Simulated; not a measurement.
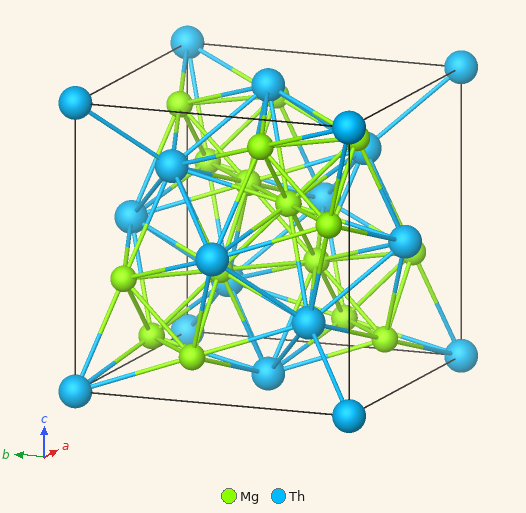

Structure drawing (ball-and-stick), viewed from a general direction. Atoms at the boundary of the conventional unit cell (the box) are drawn once for each face, edge or corner they touch.

Pairs joined by sticks: Mg–Mg up to 3.39 Å, Mg–Th up to 3.98 Å, Th–Th up to 4.07 Å (cut-off distances).

The composition is ThMg₂.

> Which prototype does it follow?

Cubic Laves phase (C15, MgCu₂ type).

> Describe the environment of the Mg atoms.

Each Mg has six Mg and six Th.

> Describe the bonded network.

The bonds build a three-dimensional framework.

The structure was taken from a structure as deposited in the Crystallography Open Database. Earlier steps of the study may have refined or changed the cell and positions. It was the input of a calculation with the program.

Timing: the run behind this (6 atoms in its input) took 20 s on 2 threads (processor not recorded). The program was a development build.
